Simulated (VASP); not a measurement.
Electronic-structure run, with input and output: GaN (part 1 of 2)

System: GaN (P6₃mc, 4 atoms in the cell).
Method: Kohn-Sham DFT of a periodic cell, PBE, VASP PAW PBE potentials, recommended, no spin polarisation (VASP 6.6.1).

The structure derives from an entry of the Crystallography Open Database.

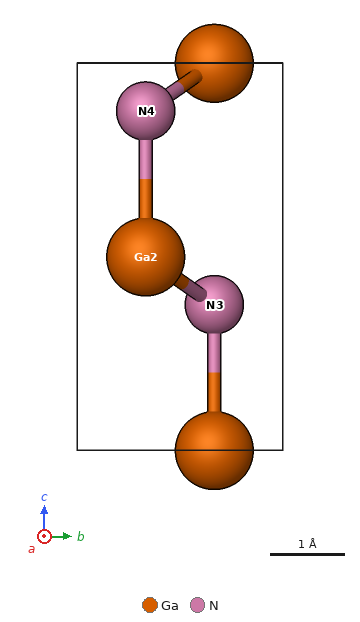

Figure 1. The structure (ball-and-stick view of the cell of the calculation, along the a axis; atoms are numbered from 1 in the order of the input). An atom can appear more than once, as a periodic image.

**Key numbers**

```tsv
quantity	value
outcome	converged
space group (tolerance 0.01 Å)	P6₃mc (186)
electrons treated	36
free energy	−24.3279 eV
gap on the k-point mesh	1.71 eV
gap on the band path	1.71 eV
pressure	0.03 GPa
largest force (length of the vector)	under 0.001 eV/Å
hardware	1 thread of Intel Xeon (Granite Rapids), 64 GiB of memory available, shared host
wall time	64 s
peak memory	0.25 GiB
```

**INCAR**
```
SYSTEM = GaN
PREC = Accurate ; ENCUT = 520
EDIFF = 1E-7 ; ISMEAR = 0
SIGMA = 0.02 ; LREAL = .FALSE.
LASPH = .TRUE. ; NELM = 80
ALGO = Normal ; ISIF = 2
LWAVE = .FALSE. ; LCHARG = .FALSE.
GGA = PE ; AMIX = 0.2
```

**KPOINTS**
```
regular mesh
0
G
  12 12 6
  0 0 0
```

**KPOINTS_OPT**
```
path GMKGALHA,LM,KH
20
line-mode
reciprocal
 0.0000000000  0.0000000000  0.0000000000  G
 0.5000000000  0.0000000000  0.0000000000  M

 0.5000000000  0.0000000000  0.0000000000  M
 0.3333333333  0.3333333333  0.0000000000  K

 0.3333333333  0.3333333333  0.0000000000  K
 0.0000000000  0.0000000000  0.0000000000  G

 0.0000000000  0.0000000000  0.0000000000  G
 0.0000000000  0.0000000000  0.5000000000  A

 0.0000000000  0.0000000000  0.5000000000  A
 0.5000000000  0.0000000000  0.5000000000  L

 0.5000000000  0.0000000000  0.5000000000  L
 0.3333333333  0.3333333333  0.5000000000  H

 0.3333333333  0.3333333333  0.5000000000  H
 0.0000000000  0.0000000000  0.5000000000  A

 0.5000000000  0.0000000000  0.5000000000  L
 0.5000000000  0.0000000000  0.0000000000  M

 0.3333333333  0.3333333333  0.0000000000  K
 0.3333333333  0.3333333333  0.5000000000  H
```

**POSCAR**
```
GaN                                     
1.0
    3.2188884879      0.0000000000      0.0000000000
   -1.6094442439      2.7876391982      0.0000000000
    0.0000000000      0.0000000000      5.2445697879
  Ga              N             
     2     2
Direct
     0.3333333300000021    0.6666666699999979    0.9991422419515820
     0.6666666699999979    0.3333333300000021    0.4991422419515819
     0.3333333300000021    0.6666666699999979    0.3758577580484181
     0.6666666699999979    0.3333333300000021    0.8758577580484180
```

Launched with:
```bash
cat potpaw_PBE.64/Ga_d/POTCAR potpaw_PBE.64/N/POTCAR > POTCAR
mpirun -np 1 vasp_std > vasp.out
```

**OSZICAR**
```
N       E                     dE             d eps       ncg     rms          rms(c)
DAV:   1     0.280345116332E+03    0.28035E+03   -0.18491E+04  3480   0.304E+03
DAV:   2     0.890602232506E+01   -0.27144E+03   -0.26246E+03  3714   0.534E+02
DAV:   3    -0.267921788075E+02   -0.35698E+02   -0.35173E+02  3830   0.156E+02
DAV:   4    -0.282299819373E+02   -0.14378E+01   -0.14340E+01  4778   0.336E+01
DAV:   5    -0.282523608882E+02   -0.22379E-01   -0.22369E-01  3734   0.376E+00    0.108E+01
DAV:   6    -0.252509320417E+02    0.30014E+01   -0.37568E+00  6104   0.283E+01    0.570E+00
DAV:   7    -0.242999683648E+02    0.95096E+00   -0.48676E+00  5948   0.268E+01    0.271E+00
DAV:   8    -0.243533750202E+02   -0.53407E-01   -0.83109E-01  4998   0.152E+01    0.116E+00
DAV:   9    -0.243285251742E+02    0.24850E-01   -0.15281E-01  5832   0.685E+00    0.340E-01
DAV:  10    -0.243281961124E+02    0.32906E-03   -0.29475E-02  5090   0.228E+00    0.303E-01
DAV:  11    -0.243277756652E+02    0.42045E-03   -0.45503E-03  3680   0.613E-01    0.172E-01
DAV:  12    -0.243282315716E+02   -0.45591E-03   -0.35967E-04  4916   0.397E-01    0.132E-01
DAV:  13    -0.243278703122E+02    0.36126E-03   -0.16353E-03  5112   0.775E-01    0.300E-02
DAV:  14    -0.243278887775E+02   -0.18465E-04   -0.18692E-04  3810   0.114E-01    0.349E-02
DAV:  15    -0.243278911962E+02   -0.24187E-05   -0.96951E-06  5110   0.277E-02    0.446E-02
DAV:  16    -0.243278905745E+02    0.62174E-06   -0.73458E-06  4040   0.236E-02    0.164E-02
DAV:  17    -0.243278904954E+02    0.79069E-07   -0.20791E-06  4692   0.138E-02    0.260E-03
DAV:  18    -0.243278905664E+02   -0.71020E-07   -0.31684E-07  3572   0.511E-03
   1 F= -.24327891E+02 E0= -.24327891E+02  d E =-.532840E-18
       N       E                     dE             ncg
DAV:   1     0.937224842232E+04   -0.50135E+05     3458
DAV:   2    -0.104832747338E+05   -0.19856E+05     3630
DAV:   3    -0.130549120442E+05   -0.25716E+04     3850
DAV:   4    -0.131641158898E+05   -0.10920E+03     4602
DAV:   5    -0.131659126340E+05   -0.17967E+01     3868
DAV:   6    -0.131659990918E+05   -0.86458E-01     5090
DAV:   7    -0.131660002644E+05   -0.11726E-02     3984
DAV:   8    -0.131660003062E+05   -0.41834E-04     4952
DAV:   9    -0.131660003071E+05   -0.89232E-06     2928
DAV:  10    -0.131660003072E+05   -0.28554E-07     2818
       N       E                     dE             ncg
DAV:   1     0.940584874984E+04   -0.75157E+05     3500
DAV:   2    -0.106613032395E+05   -0.20067E+05     3608
DAV:   3    -0.132149261722E+05   -0.25536E+04     3848
DAV:   4    -0.133197074263E+05   -0.10478E+03     4542
DAV:   5    -0.133213971825E+05   -0.16898E+01     3802
DAV:   6    -0.133214729744E+05   -0.75792E-01     5188
DAV:   7    -0.133214736256E+05   -0.65117E-03     3846
DAV:   8    -0.133214736467E+05   -0.21187E-04     4958
DAV:   9    -0.133214736471E+05   -0.34795E-06     2686
DAV:  10    -0.133214736471E+05   -0.26816E-07     2806
       N       E                     dE             ncg
DAV:   1     0.636450402629E+05   -0.38868E+05     1256
DAV:   2     0.563375613011E+05   -0.73075E+04     1348
DAV:   3     0.554761283251E+05   -0.86143E+03     1406
DAV:   4     0.554434218614E+05   -0.32706E+02     1730
DAV:   5     0.554429794996E+05   -0.44236E+00     1412
DAV:   6     0.554429591438E+05   -0.20356E-01     1906
DAV:   7     0.554429589253E+05   -0.21853E-03     1438
DAV:   8     0.554429589200E+05   -0.52668E-05     1780
DAV:   9     0.554429589199E+05   -0.85369E-07      992
```

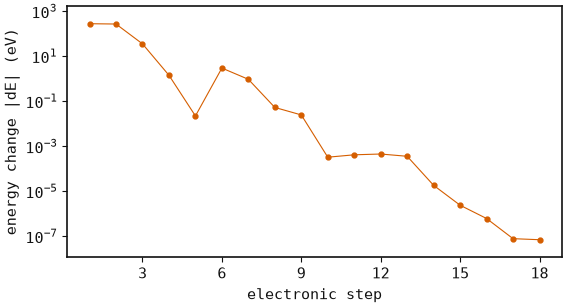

Figure 2. Convergence of the self-consistent field: energy change |dE| against the electronic step. It takes 18 electronic steps. The density is held fixed in the first few steps, and dE rises again when its update begins.

**Parts of OUTCAR**
```
SYSTEM = GaN
   PREC = Accurate
   ENCUT = 520
   EDIFF = 1E-7
   ISMEAR = 0
   LREAL = .FALSE.
   LASPH = .TRUE.
   NELM = 80
   ISIF = 2
   GGA = PE
   AMIX = 0.2

 ion  position               nearest neighbor table
   1  0.333  0.667  0.999-   4 1.97   4 1.97   4 1.97   3 1.98
   2  0.667  0.333  0.499-   3 1.97   3 1.97   3 1.97   4 1.98
   3  0.333  0.667  0.376-   2 1.97   2 1.97   2 1.97   1 1.98
   4  0.667  0.333  0.876-   1 1.97   1 1.97   1 1.97   2 1.98

  LATTYP: Found a hexagonal cell.
 ALAT       =     3.2188884879
 C/A-ratio  =     1.6293108033

  Lattice vectors:

 A1 = (   3.2188884879,   0.0000000000,   0.0000000000)
 A2 = (  -1.6094442439,   2.7876391982,   0.0000000000)
 A3 = (   0.0000000000,   0.0000000000,   5.2445697879)

Analysis of symmetry for initial positions (statically):
=====================================================================
 Subroutine PRICEL returns:
 Original cell was already a primitive cell.

 Routine SETGRP: Setting up the symmetry group for a
 hexagonal supercell.

 Subroutine GETGRP returns: Found 12 space group operations
 (whereof  6 operations were pure point group operations)
 out of a pool of 24 trial point group operations.

The static configuration has the point symmetry C_3v.
 The point group associated with its full space group is C_6v.

Analysis of symmetry for dynamics (positions and initial velocities):
=====================================================================
 Subroutine PRICEL returns:
 Original cell was already a primitive cell.

 Routine SETGRP: Setting up the symmetry group for a
 hexagonal supercell.

 Subroutine GETGRP returns: Found 12 space group operations
 (whereof  6 operations were pure point group operations)
 out of a pool of 24 trial point group operations.

The dynamic configuration has the point symmetry C_3v.
 The point group associated with its full space group is C_6v.

 Subroutine INISYM returns: Found 12 space group operations
 (whereof  6 operations are pure point group operations),
 and found     1 'primitive' translations

----------------------------------------------------------------------------------------

                                     Primitive cell

  volume of cell :      47.0600

  direct lattice vectors                    reciprocal lattice vectors
     3.218888488  0.000000000  0.000000000     0.310666245  0.179363241  0.000000000
    -1.609444244  2.787639198  0.000000000     0.000000000  0.358726481  0.000000000
     0.000000000  0.000000000  5.244569788     0.000000000  0.000000000  0.190673409

  length of vectors
     3.218888488  3.218888484  5.244569788     0.358726481  0.358726481  0.190673409

  position of ions in fractional coordinates (direct lattice)
     0.333333330  0.666666670  0.999142242
     0.666666670  0.333333330  0.499142242
     0.333333330  0.666666670  0.375857758
     0.666666670  0.333333330  0.875857758

  ion indices of the primitive-cell ions
   primitive index   ion index
                 1           1
                 2           2
                 3           3
                 4           4

----------------------------------------------------------------------------------------

 KPOINTS: regular mesh

Automatic generation of k-mesh.
 Grid dimensions read from file:
 generate k-points for:   12   12    6

 Generating k-lattice:

  Cartesian coordinates                     Fractional coordinates (reciprocal lattice)
     0.025888854  0.014946937  0.000000000     0.083333333 -0.000000000  0.000000000
     0.000000000  0.029893873  0.000000000     0.000000000  0.083333333  0.000000000
     0.000000000  0.000000000  0.031778901     0.000000000  0.000000000  0.166666667

  Length of vectors
     0.029893873  0.029893873  0.031778901

  Shift w.r.t. Gamma in fractional coordinates (k-lattice)
     0.000000000  0.000000000  0.000000000

 Subroutine IBZKPT returns following result:
 ===========================================

 Found     76 irreducible k-points:

 Following reciprocal coordinates:
            Coordinates               Weight
  0.000000  0.000000  0.000000      1.000000
  0.083333  0.000000  0.000000      6.000000
  0.166667  0.000000  0.000000      6.000000
  0.250000  0.000000  0.000000      6.000000
  0.333333  0.000000  0.000000      6.000000
  0.416667 -0.000000  0.000000      6.000000
  0.500000  0.000000  0.000000      3.000000
  0.083333  0.083333  0.000000      6.000000
  0.166667  0.083333  0.000000     12.000000
  0.250000  0.083333  0.000000     12.000000
  0.333333  0.083333  0.000000     12.000000
  0.416667  0.083333  0.000000     12.000000
  0.166667  0.166667  0.000000      6.000000
  0.250000  0.166667  0.000000     12.000000
  0.333333  0.166667  0.000000     12.000000
  0.416667  0.166667  0.000000      6.000000
  0.250000  0.250000  0.000000      6.000000
  0.333333  0.250000  0.000000     12.000000
  0.333333  0.333333  0.000000      2.000000
  0.000000  0.000000  0.166667      2.000000
  0.083333  0.000000  0.166667     12.000000
  0.166667  0.000000  0.166667     12.000000
  0.250000  0.000000  0.166667     12.000000
  0.333333  0.000000  0.166667     12.000000
 [... further k-points ...]
```
